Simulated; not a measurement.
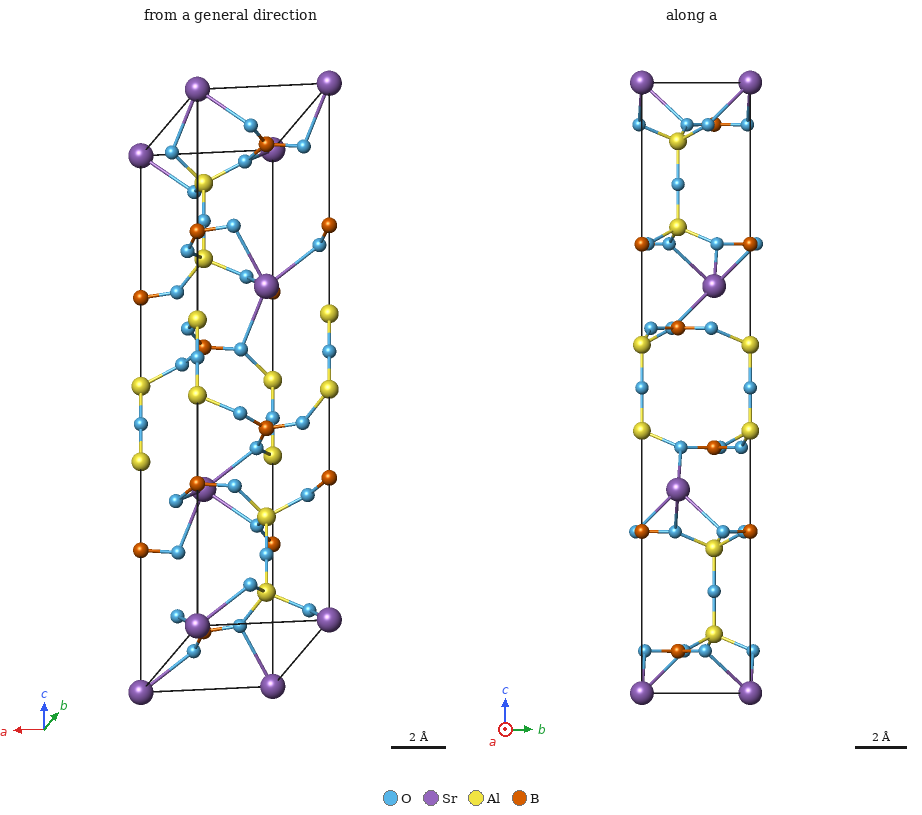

Ball-and-stick model, viewed from a general direction and along the a axis. The edges of the conventional unit cell are marked.

Bonding distances used: Al–O up to 2.20 Å, B–O up to 1.74 Å, O–Sr up to 3.29 Å (cut-off distances).

The composition is SrAl2B2O7.

Give the coordination environment of B.

Each B has three O in a trigonal planar arrangement at about 1.4 Å.

How far does the bonding extend?

With all bonds counted the structure is a three-dimensional framework. Leaving out the bonds to Sr, what remains is Al2B2O7 layers parallel to (001).

This is a structure as deposited in the Crystallography Open Database, scaled to 103.5 % of the listed volume, not relaxed. A calculation with the program used it as input.

At this level of theory the cell isn't at rest (force components up to 2.0 eV/Å), so its distances can differ from those at equilibrium, the more so the softer the solid.

Timing: the run behind this (12 atoms in its input) took 1.8 min on one thread (processor not recorded). The program was a development build.
